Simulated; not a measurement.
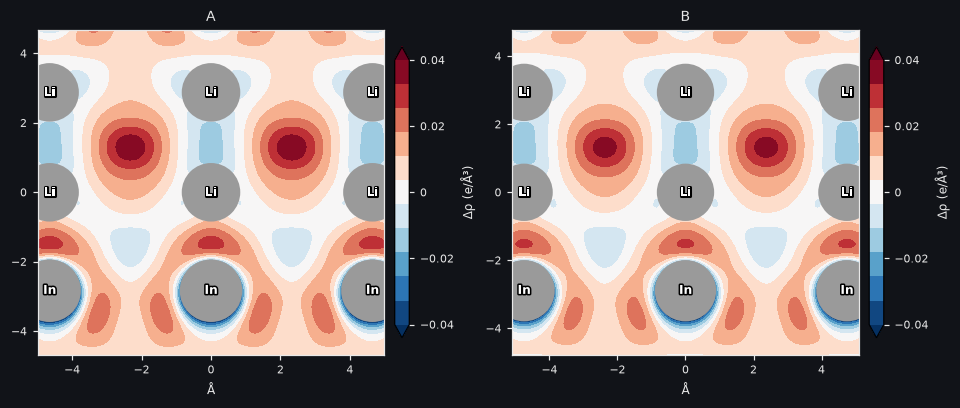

Li₅In₄: deformation density on the (100) plane of the conventional cell at two volumes, with the same fractional coordinates and one colour scale. Grey discs cover the cores. Panel A has 94 % of the volume of panel B.

Space group P-3m1. The cell comes from a database of computed structures, not from a measurement.

All numbers below come from an electronic-structure code, DFT LDA, scalar-relativistic, plane waves, PAW.

Q: What changes between the database cell and the scaled one?

A: From B to A, In–Li goes from 2.84 to 2.78 Å, and Δρ at its midpoint from +0.010 to +0.011 e/Å³.
The pressure is −2.5 GPa in B and −0.3 GPa in A.
The rearranged charge is 0.11 e an atom in B and 0.11 e in A.

Timing: of two timed runs behind this (inputs of 9 atoms), the shorter needed 72 s of wall time and the longer 75 s, on 2 threads of Arm Neoverse N1. The hosts were shared, so the times are rough. The program was a development build.
